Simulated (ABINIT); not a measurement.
# SnS$_{2}$: band-structure run

The run: band-structure run of SnS$_{2}$ (P6₃mc, 6 atoms in the cell). Method and program: Kohn-Sham DFT of a periodic cell, r2SCAN, JTH PAW PBE v2.0 (ABINIT 10.8.3).

The structure derives from a Materials Project entry. The run did not end well.

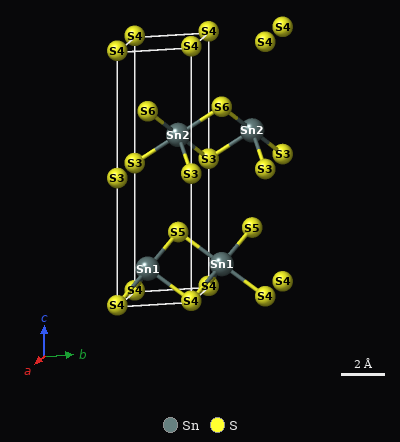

The input geometry (ball-and-stick view of the cell of the calculation, repeated 1 × 2 × 1, seen slightly off an axis; atoms are numbered from 1 in the order of the input). An atom can appear more than once, as a periodic image.

**Input file**
```
# Datasets: ground state, then fixed potential
ndtset 2

# Pseudopotentials
pp_dirpath "./"
pseudos "Sn.GGA_PBE-JTH.xml, S.GGA_PBE-JTH.xml"

# Structure
acell 3*1.0
rprim
     6.9463438802     0.0000000000     0.0000000000
    -3.4731719400     6.0157102636     0.0000000000
     0.0000000000     0.0000000000    23.3172335576
ntypat 2
znucl 50 16
natom 6
typat 1 1 2 2 2 2
xred
     0.6666666667     0.3333333333     0.1250100700
     0.3333333333     0.6666666667     0.6250100700
     0.0000000000     0.0000000000     0.5065878100
     0.0000000000     0.0000000000     0.0065878100
     0.3333333333     0.6666666667     0.2434041200
     0.6666666667     0.3333333333     0.7434041200

# Plane-wave basis
ecut 26.0
pawecutdg 48.0

# Exchange and correlation
ixc -497498
usekden 1
pawxcdev 0

# Bands and occupations
occopt 3
tsmear 0.00183747

# SCF cycle
nstep 100

# Output
iomode 3
prtwf 0
prteig 0
prtebands 0
enunit 1
prtden1 1
prtkden1 1
prtvha1 1
prtvclmb1 1
prtpot1 1

# Dataset 1
kptopt1 1
ngkpt1 5 5 2
nshiftk1 1
shiftk1 0.0 0.0 0.0
nband1 32
tolvrs1 1.0e-7

# Dataset 2: bands along G-M-K-G-A-L-H-A
iscf2 -2
getden2 1
getkden2 1
nband2 38
nbdbuf2 4
tolwfr2 1.0e-11
kptopt2 -7
ndivsm2 8
prteig2 1
kptbounds2
     0.0000000000     0.0000000000     0.0000000000
     0.5000000000     0.0000000000     0.0000000000
     0.3333333333     0.3333333333     0.0000000000
     0.0000000000     0.0000000000     0.0000000000
     0.0000000000     0.0000000000     0.5000000000
     0.5000000000     0.0000000000     0.5000000000
     0.3333333333     0.3333333333     0.5000000000
     0.0000000000     0.0000000000     0.5000000000
```

Launched with:
```bash
abinit run.abi > log 2>&1
```

**Log**
```
.Version 10.8.3 of ABINIT
 DATASET    1 : space group P6_3 m c (#186); Bravais hP (primitive hexag.)
================================================================================
 Values of the parameters that define the memory need for DATASET  1.
     intxc =       0    ionmov =       0      iscf =      17    lmnmax =      18
     lnmax =       6     mgfft =     108  mpssoang =       3    mqgrid =    7273
     natom =       6  nloc_mem =       2    nspden =       1   nspinor =       1
    nsppol =       1      nsym =      12    n1xccc =       1    ntypat =       2
    occopt =       3   xclevel =       2
       mpw =        6196          nfft =      110592          nkpt =          10
 PAW method is used; the additional fine FFT grid is defined by:
   mgfftf=       150    nfftf =    303750
================================================================================
================================================================================

 DATASET    2 : space group P6_3 m c (#186); Bravais hP (primitive hexag.)
================================================================================
 Values of the parameters that define the memory need for DATASET  2.
     intxc =       0    ionmov =       0      iscf =      -2    lmnmax =      18
     lnmax =       6     mgfft =     108  mpssoang =       3    mqgrid =    7273
     natom =       6  nloc_mem =       2    nspden =       1   nspinor =       1
    nsppol =       1      nsym =      12    n1xccc =       1    ntypat =       2
    occopt =       3   xclevel =       2
       mpw =        6216          nfft =      110592          nkpt =         179
 PAW method is used; the additional fine FFT grid is defined by:
   mgfftf=       150    nfftf =    303750
================================================================================
================================================================================

--------------------------------------------------------------------------------
------------- Echo of variables that govern the present computation ------------
--------------------------------------------------------------------------------
 -outvars: echo values of preprocessed input variables --------
            acell      1.0000000000E+00  1.0000000000E+00  1.0000000000E+00 Bohr
              amu      1.18710000E+02  3.20660000E+01
             ecut      2.60000000E+01 Hartree
           enunit           1
           getden1          0
           getden2          1
          getkden1          0
          getkden2          1
             iscf1         17
             iscf2         -2
                       outvar_i_n : Printing only first  50 k-points.
              ixc     -497498
           jdtset        1    2
                       outvar_i_n : Printing only first  50 k-points.
           kptopt1          1
           kptopt2         -7
         kptrlatt        5    0    0      0    5    0      0    0    2
          kptrlen1     3.47317194E+01
          kptrlen2     3.00000000E+01
            natom           6
            nband1         32
            nband2         38
           nbdbuf1          0
           nbdbuf2          4
           ndtset           2
           ndivsm1          0
           ndivsm2          8
            ngfft          32      32     108
          ngfftdg          45      45     150
             nkpt1         10
             nkpt2        179
            nstep         100
             nsym          12
           ntypat           2
           occopt           3
        pawecutdg      4.80000000E+01 Hartree
         pawxcdev           0
        prtebands           0
           prteig1          0
           prteig2          1
          prtkden           1
           prtpot1          1
           prtpot2          0
         prtvclmb1          1
         prtvclmb2          0
           prtvha1          1
           prtvha2          0
            prtwf           0
            rprim      6.9463438802E+00  0.0000000000E+00  0.0000000000E+00
                      -3.4731719400E+00  6.0157102636E+00  0.0000000000E+00
                       0.0000000000E+00  0.0000000000E+00  2.3317233558E+01
           shiftk1     0.00000000E+00  0.00000000E+00  0.00000000E+00
           shiftk2     5.00000000E-01  5.00000000E-01  5.00000000E-01
          spgroup         186
           tolvrs1     1.00000000E-07
           tolvrs2     0.00000000E+00
           tolwfr1     0.00000000E+00
           tolwfr2     1.00000000E-11
           tsmear      1.83747000E-03 Hartree
            typat      1  1  2  2  2  2
          usekden           1
           useylm           1
                       outvars : Printing only first  50 k-points.
           xangst      1.8379234390E+00  1.0611255922E+00  1.5424928297E+00
                       3.5278023935E-11  2.1222511845E+00  7.7119671355E+00
                       1.0202524597E-16  5.8904303226E-17  6.2507609549E+00
                       1.0202524597E-16  5.8904303226E-17  8.1286649053E-02
                       3.5278023935E-11  2.1222511845E+00  3.0033509285E+00
                       1.8379234390E+00  1.0611255922E+00  9.1728252343E+00
            xcart      3.4731719401E+00  2.0052367545E+00  2.9148889992E+00
                       6.6665803501E-11  4.0104735091E+00  1.4573505778E+01
                       1.9279977282E-16  1.1131300074E-16  1.1812226283E+01
                       1.9279977282E-16  1.1131300074E-16  1.5360950440E-01
                       6.6665803501E-11  4.0104735091E+00  5.6755107149E+00
                       3.4731719401E+00  2.0052367545E+00  1.7334127494E+01
             xred      6.6666666667E-01  3.3333333333E-01  1.2501007000E-01
                       3.3333333333E-01  6.6666666667E-01  6.2501007000E-01
                       3.7007434154E-17  1.8503717077E-17  5.0658781000E-01
                       3.7007434154E-17  1.8503717077E-17  6.5878100000E-03
                       3.3333333333E-01  6.6666666667E-01  2.4340412000E-01
                       6.6666666667E-01  3.3333333333E-01  7.4340412000E-01
            znucl       50.00000   16.00000

================================================================================

 chkinp: Checking input parameters for consistency, jdtset=   1.

 chkinp: Checking input parameters for consistency, jdtset=   2.

================================================================================
== DATASET  1 ==================================================================

--- !DatasetInfo
iteration_state: {dtset: 1, }
dimensions: {natom: 6, nkpt: 10, mband: 32, nsppol: 1, nspinor: 1, nspden: 1, mpw: 6196, }
cutoff_energies: {ecut:  26.0, pawecutdg:  48.0, }
electrons: {nelect:   5.20000000E+01, charge:   0.00000000E+00, occopt:   3.00000000E+00, tsmear:   1.83747000E-03, }
meta: {optdriver: 0, ionmov: 0, optcell: 0, iscf: 17, paral_kgb: 0, }
...

 Real(R)+Recip(G) space primitive vectors, cartesian coordinates (Bohr,Bohr^-1):
 R(1)=  6.9463439  0.0000000  0.0000000  G(1)=  0.1439606  0.0831157  0.0000000
 R(2)= -3.4731719  6.0157103  0.0000000  G(2)=  0.0000000  0.1662314  0.0000000
 R(3)=  0.0000000  0.0000000 23.3172336  G(3)=  0.0000000  0.0000000  0.0428867
 Unit cell volume ucvol=  9.7436172E+02 bohr^3
 Angles (23,13,12)=  9.00000000E+01  9.00000000E+01  1.20000000E+02 degrees

 Coarse grid specifications (used for wave-functions):

 getcut: wavevector=  0.0000  0.0000  0.0000  ngfft=  32  32 108
         ecut(hartree)=     26.000   => boxcut(ratio)=   2.00697

 Fine grid specifications (used for densities):

 getcut: wavevector=  0.0000  0.0000  0.0000  ngfft=  45  45 150
         ecut(hartree)=     48.000   => boxcut(ratio)=   2.03100

--- Pseudopotential description ------------------------------------------------
- pspini: atom type   1  psp file is ./Sn.GGA_PBE-JTH.xml
 Pseudopotential format is: paw10
 basis_size (lnmax)=  6 (lmn_size= 18), orbitals=   0   0   1   1   2   2
 Spheres core radius: rc_sph= 2.51086398
 Shapefunction is BESSEL type: shapef(r,l)=aa(1,l)*jl(q(1,l)*r)+aa(2,l)*jl(q(2,l)*r)
 Radius for shape functions =  1.40702157
 Compensation charge density is not taken into account in XC energy/potential

- pspini: atom type   2  psp file is ./S.GGA_PBE-JTH.xml
 Pseudopotential format is: paw10
 basis_size (lnmax)=  4 (lmn_size=  8), orbitals=   0   0   1   1
 Spheres core radius: rc_sph= 1.90380259
 Shapefunction is SIN type: shapef(r)=[sin(pi*r/rshp)/(pi*r/rshp)]**2
 Radius for shape functions =  1.40128485
 Compensation charge density is not taken into account in XC energy/potential

   3.34786087E+03                                ecore*ucvol(ha*bohr**3)
--------------------------------------------------------------------------------

================================================================================

--- !BeginCycle
iteration_state: {dtset: 1, }
solver: {iscf: 17, nstep: 100, nline: 4, wfoptalg: 10, }
tolerances: {tolvrs: 1.00E-07, }
...

     iter   Etot(hartree)      deltaE(h)  residm     nres2
 ETOT  1  -132.67766814963    -1.327E+02 1.872E-01 7.390E+00
 ETOT  2  -132.53990576669     1.378E-01 1.927E-02 4.752E+00
 ETOT  3  -132.53762874755     2.277E-03 3.183E-03 1.672E+00
 ETOT  4  -132.53804069829    -4.120E-04 2.630E-03 2.066E-02
 ETOT  5  -132.53815768357    -1.170E-04 2.139E-03 5.792E-03
 ETOT  6  -132.53815930396    -1.620E-06 2.451E-03 2.068E-04
 ETOT  7  -132.53815941623    -1.123E-07 1.856E-03 3.047E-05
 ETOT  8  -132.53815952498    -1.087E-07 2.085E-03 5.090E-06
 ETOT  9  -132.53815952564    -6.611E-10 1.204E-03 1.343E-06
 ETOT 10  -132.53815953039    -4.744E-09 1.183E-03 1.922E-07
 ETOT 11  -132.53815953105    -6.659E-10 5.871E-04 5.090E-08

 At SCF step   11       nres2   =  5.09E-08 < tolvrs=  1.00E-07 =>converged.

Result for kinetic energy density :

--------------------------------------------------------------------------------
 Total kinetic energy density [Ha/Bohr^3]
)     Maximum=    8.6222E-01  at reduced coord.    0.4000    0.7778    0.6200
)     Minimum=    4.9095E-04  at reduced coord.    0.6667    0.3333    0.3800
   Integrated=    4.1247E+01
--------------------------------------------------------------------------------

 Cartesian components of stress tensor (hartree/bohr^3)
  sigma(1 1)= -7.02489180E-06  sigma(3 2)=  0.00000000E+00
  sigma(2 2)= -7.02489172E-06  sigma(3 1)=  0.00000000E+00
  sigma(3 3)= -1.25451974E-06  sigma(2 1)= -5.85025353E-14

--- !ResultsGS
iteration_state: {dtset: 1, }
comment   : Summary of ground state results
lattice_vectors:
- [  6.9463439,   0.0000000,   0.0000000, ]
- [ -3.4731719,   6.0157103,   0.0000000, ]
- [  0.0000000,   0.0000000,  23.3172336, ]
lattice_lengths: [   6.94634,    6.94634,   23.31723, ]
lattice_angles: [ 90.000,  90.000, 120.000, ] # degrees, (23, 13, 12)
lattice_volume:   9.7436172E+02
convergence: {deltae: -6.659E-10, res2:  5.090E-08, residm:  5.871E-04, diffor: null, }
etotal    :  -1.32538160E+02
entropy   :   0.00000000E+00
fermie    :   1.60927691E-01
cartesian_stress_tensor: # hartree/bohr^3
- [ -7.02489180E-06,  -5.85025353E-14,   0.00000000E+00, ]
- [ -5.85025353E-14,  -7.02489172E-06,   0.00000000E+00, ]
- [  0.00000000E+00,   0.00000000E+00,  -1.25451974E-06, ]
pressure_GPa:   1.5009E-01
xred      :
- [  6.6667E-01,   3.3333E-01,   1.2501E-01, Sn]
- [  3.3333E-01,   6.6667E-01,   6.2501E-01, Sn]
- [  3.7007E-17,   1.8504E-17,   5.0659E-01,  S]
- [  3.7007E-17,   1.8504E-17,   6.5878E-03,  S]
- [  3.3333E-01,   6.6667E-01,   2.4340E-01,  S]
- [  6.6667E-01,   3.3333E-01,   7.4340E-01,  S]
cartesian_forces: # hartree/bohr
- [ -1.17905611E-28,  -9.60479747E-29,  -7.52485946E-05, ]
- [ -6.94512505E-29,  -3.45026705E-29,  -7.52485946E-05, ]
- [  8.07572681E-30,   1.89298436E-28,   4.51171980E-04, ]
- [  8.56027042E-29,  -1.24023113E-28,   4.51171980E-04, ]
- [  8.56027042E-29,   5.02619984E-28,  -3.75923385E-04, ]
- [  8.07572681E-30,  -4.37344662E-28,  -3.75923385E-04, ]
force_length_stats: {min:   7.52485946E-05, max:   4.51171980E-04, mean:   3.00781320E-04, }
...

 Integrated electronic density in atomic spheres:
 ------------------------------------------------
 Atom  Sphere_radius  Integrated_density
    1        2.51086         11.85158722
    2        2.51086         11.85158722
    3        1.90380          3.56053017
    4        1.90380          3.56053017
    5        1.90380          3.55587704
    6        1.90380          3.55587704

================================================================================

 ----iterations are completed or convergence reached----

 Mean square residual over all n,k,spin=   89.503E-07; max=  58.714E-05
 reduced coordinates (array xred) for    6 atoms
       0.666666666667      0.333333333333      0.125010070000
       0.333333333333      0.666666666667      0.625010070000
       0.000000000000      0.000000000000      0.506587810000
       0.000000000000      0.000000000000      0.006587810000
       0.333333333333      0.666666666667      0.243404120000
       0.666666666667      0.333333333333      0.743404120000
 rms dE/dt=  4.7235E-03; max dE/dt=  1.0611E-02; dE/dt below (all hartree)
    1       0.000000000000     -0.000000000000      0.003600044020
    2       0.000000000000     -0.000000000000      0.003600044020
    3      -0.000000000000     -0.000000000000     -0.008674627471
    4      -0.000000000000      0.000000000000     -0.008674627471
    5      -0.000000000000     -0.000000000000      0.010610948342
    6      -0.000000000000      0.000000000000      0.010610948342

 cartesian coordinates (angstrom) at end:
    1      1.83792343901945     1.06112559224425     1.54249282966423
    2      0.00000000003528     2.12225118448851     7.71196713547109
    3      0.00000000000000     0.00000000000000     6.25076095485994
    4      0.00000000000000     0.00000000000000     0.08128664905308
    5      0.00000000003528     2.12225118448851     3.00335092853506
    6      1.83792343901945     1.06112559224425     9.17282523434192

 cartesian forces (hartree/bohr) at end:
    1     -0.00000000000000    -0.00000000000000    -0.00007524859465
    2     -0.00000000000000    -0.00000000000000    -0.00007524859465
    3      0.00000000000000     0.00000000000000     0.00045117198011
    4      0.00000000000000    -0.00000000000000     0.00045117198011
    5      0.00000000000000     0.00000000000000    -0.00037592338546
    6      0.00000000000000    -0.00000000000000    -0.00037592338546
 frms,max,avg= 1.9735386E-04 4.5117198E-04   0.000E+00  0.000E+00 -7.915E-05 h/b

 cartesian forces (eV/Angstrom) at end:
    1     -0.00000000000000    -0.00000000000000    -0.00386943831398
    2     -0.00000000000000    -0.00000000000000    -0.00386943831398
    3      0.00000000000000     0.00000000000000     0.02320019602021
    4      0.00000000000000    -0.00000000000000     0.02320019602021
    5      0.00000000000000     0.00000000000000    -0.01933075770622
    6      0.00000000000000    -0.00000000000000    -0.01933075770622
 frms,max,avg= 1.0148343E-02 2.3200196E-02   0.000E+00  0.000E+00 -4.070E-03 e/A
 length scales=  1.000000000000  1.000000000000  1.000000000000 bohr
              =  0.529177210544  0.529177210544  0.529177210544 angstroms
 Fermi (or HOMO) energy (eV) =   4.37907   Average Vxc (eV)=  -9.91301
 Eigenvalues (   eV  ) for nkpt=  10  k points:
 kpt#   1, nband= 32, wtk=  0.02000, kpt=  0.0000  0.0000  0.0000 (reduced coord)
 -18.06968  -18.06968  -18.06964  -18.06964  -18.02476  -18.02473  -17.99888  -17.99888
 -17.99883  -17.99883  -10.69350  -10.59392   -8.92872   -8.71431   -1.86033   -1.09765
   1.87411    2.77508    2.77508    2.83933    2.83933    3.18126    3.18126    3.25664
   3.25664    3.34682    5.85321    6.78366    7.63020    7.72634    9.18280    9.26104
 prteigrs : prtvol=0 or 1, do not print more k-points.

--- !EnergyTerms
iteration_state     : {dtset: 1, }
comment             : Components of total free energy in Hartree
kinetic             :  4.12472773591556E+01
hartree             :  7.71045536622036E+01
xc                  : -2.73349781563165E+01
Ewald energy        : -1.10358701995658E+02
psp_core            :  3.43595279114946E+00
local_psp           : -2.03450377898765E+02
PAW spherical_terms :  8.68180472743919E+01
internal            : -1.32538226963839E+02
'-kT*entropy'       : -1.06049588023018E-10
total_energy        : -1.32538226963945E+02
total_energy_eV     : -3.60654888627340E+03
...

--- !EnergyTermsDC
iteration_state     : {dtset: 1, }
comment             : '"Double-counting" decomposition of free energy'
band_energy         : -1.50506918213011E+01
Ewald energy        : -1.10358701995658E+02
psp_core            :  3.43595279114946E+00
xc_dc               : -7.96467521942865E+01
PAW spherical_terms :  6.90820336891481E+01
internal            : -1.32538159530948E+02
'-kT*entropy'       : -1.06049588023018E-10
total_energy_dc     : -1.32538159531054E+02
total_energy_dc_eV  : -3.60654705133097E+03
...

--- !EnergyTermsWithPAWCore
iteration_state     : {dtset: 1, }
comment             : 'Components of total free energy, including PAW core contributions'
Total energy        : -1.39531868051224E+04
Total energy DC     : -1.39531867376895E+04
Total energy (eV)   : -3.79685555516512E+05
Total energy DC (eV): -3.79685553681569E+05
...

 Cartesian components of stress tensor (hartree/bohr^3)
  sigma(1 1)= -7.02489180E-06  sigma(3 2)=  0.00000000E+00
  sigma(2 2)= -7.02489172E-06  sigma(3 1)=  0.00000000E+00
  sigma(3 3)= -1.25451974E-06  sigma(2 1)= -5.85025353E-14

-Cartesian components of stress tensor (GPa)         [Pressure=  1.5009E-01 GPa]
- sigma(1 1)= -2.06679452E-01  sigma(3 2)=  0.00000000E+00
- sigma(2 2)= -2.06679450E-01  sigma(3 1)=  0.00000000E+00
- sigma(3 3)= -3.69092452E-02  sigma(2 1)= -1.72120401E-09

================================================================================
== DATASET  2 ==================================================================

--- !DatasetInfo
iteration_state: {dtset: 2, }
dimensions: {natom: 6, nkpt: 179, mband: 38, nsppol: 1, nspinor: 1, nspden: 1, mpw: 6216, }
cutoff_energies: {ecut:  26.0, pawecutdg:  48.0, }
electrons: {nelect:   5.20000000E+01, charge:   0.00000000E+00, occopt:   3.00000000E+00, tsmear:   1.83747000E-03, }
meta: {optdriver: 0, ionmov: 0, optcell: 0, iscf: -2, paral_kgb: 0, }
...

 mkfilename : getden/=0, take file _DEN from output of DATASET   1.

 mkfilename : getkden/=0, take file _KDEN from output of DATASET   1.

 Real(R)+Recip(G) space primitive vectors, cartesian coordinates (Bohr,Bohr^-1):
 R(1)=  6.9463439  0.0000000  0.0000000  G(1)=  0.1439606  0.0831157  0.0000000
 R(2)= -3.4731719  6.0157103  0.0000000  G(2)=  0.0000000  0.1662314  0.0000000
 R(3)=  0.0000000  0.0000000 23.3172336  G(3)=  0.0000000  0.0000000  0.0428867
 Unit cell volume ucvol=  9.7436172E+02 bohr^3
 Angles (23,13,12)=  9.00000000E+01  9.00000000E+01  1.20000000E+02 degrees

 Coarse grid specifications (used for wave-functions):

 getcut: wavevector=  0.0000  0.0000  0.0000  ngfft=  32  32 108
         ecut(hartree)=     26.000   => boxcut(ratio)=   2.00697

 Fine grid specifications (used for densities):

 getcut: wavevector=  0.0000  0.0000  0.0000  ngfft=  45  45 150
         ecut(hartree)=     48.000   => boxcut(ratio)=   2.03100
--------------------------------------------------------------------------------

================================================================================
```

**Outcome**

- outcome: stopped at the time limit
- space group (tolerance 0.01 Å): P6₃mc (186)
- electrons treated: 52
- free energy: −3606.5471 eV
- Fermi energy: 4.379 eV
- gap on the k-point mesh: 1.95 eV
- pressure: 0.15 GPa
- largest force (length of the vector): 0.023 eV/Å
- hardware: 1 thread of Arm Neoverse V1, 24 GiB of memory available, shared host
- wall time: 52 min
- peak memory: 0.9 GiB

**What went wrong**

The run was cut off by its time limit, so the output is incomplete.
